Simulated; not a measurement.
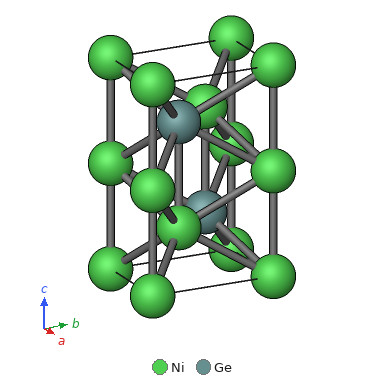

System: Ni₂Ge, space group P6_3/mmc (No. 194). The picture shows the cell.

Structure:
```xyz
6
Lattice="4.0303 0.0000 0.0000 -2.0152 3.4903 0.0000 0.0000 0.0000 5.1055" Properties=species:S:1:pos:R:3 pbc="T T T"
Ni    2.0152    1.1634    1.2764
Ni    0.0000    2.3269    3.8291
Ni    0.0000    0.0000    0.0000
Ni    0.0000    0.0000    2.5527
Ge    2.0152    1.1634    3.8291
Ge    0.0000    2.3269    1.2764
```

Calculation: harmonic phonon frequencies at the irreducible points of a q mesh with atoms at rest in the given cell, q in fractions of the reciprocal cell vectors, no long-range term at q = 0, imaginary frequencies are negative, the first points where there are many; plane waves with PAW datasets. Level: PBE, no spin polarisation.

- wave cutoff: 420 eV
- k mesh: 12×12×8
- occupations: Fermi–Dirac
- smearing width: 0.15 eV
- pressure: 0 GPa
- phonon method: linear response
- q mesh: 2×2×1

What does the calculation give for the phonon frequencies at several wave vectors (in fractions of the reciprocal vectors of the given cell)?

Imaginary modes appear at (0 −0.5 0), the softest at 41.2i cm⁻¹, so the structure is dynamically unstable. The highest mode among the wave vectors computed lies at 296.0 cm⁻¹, at (0 −0.5 0).

```csv
at,frequency (cm⁻¹)
(0 0 0),0.0
(0 0 0),0.0
(0 0 0),0.0
(0 0 0),90.3
(0 0 0),90.3
(0 0 0),93.1
(0 0 0),112.0
(0 0 0),113.8
(0 0 0),113.8
(0 0 0),158.4
(0 0 0),169.3
(0 0 0),169.3
(0 0 0),196.4
(0 0 0),248.4
(0 0 0),276.2
(0 0 0),276.2
(0 0 0),281.1
(0 0 0),281.1
(0 -0.5 0),-41.2
(0 -0.5 0),27.4
(0 -0.5 0),65.0
(0 -0.5 0),84.6
(0 -0.5 0),109.2
(0 -0.5 0),115.1
(0 -0.5 0),129.0
(0 -0.5 0),140.3
(0 -0.5 0),141.2
(0 -0.5 0),146.2
(0 -0.5 0),175.3
(0 -0.5 0),191.2
(0 -0.5 0),198.9
(0 -0.5 0),217.1
(0 -0.5 0),252.8
(0 -0.5 0),270.7
(0 -0.5 0),273.9
(0 -0.5 0),296.0
```

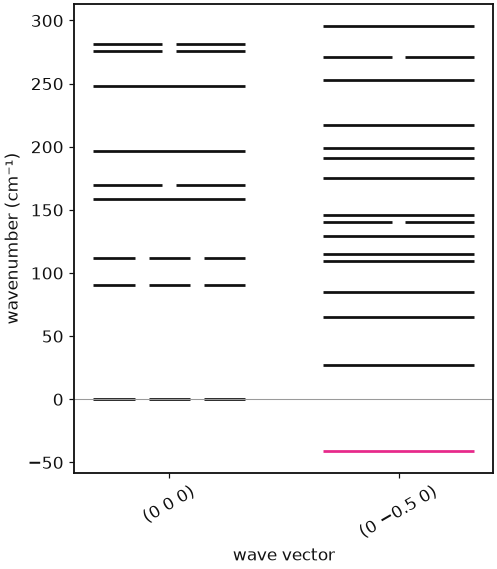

Imaginary frequencies are drawn as negative.

Note: levels loosely converged; metal sensitive to the k mesh; no spin polarisation, a magnetic state may lie lower; vibrations at or below zero.

The PBE phonon run behind this took 44 min on one thread of Intel Xeon 6975P-C (Granite Rapids), with a peak memory of 2.4 GiB. The command was `dft run input.yaml --threads 1 --pin off --max-ram 2560MiB --backend cpu --events-out ev --progress --plain --runs-dir out`. The host was shared, and the program was a development build.
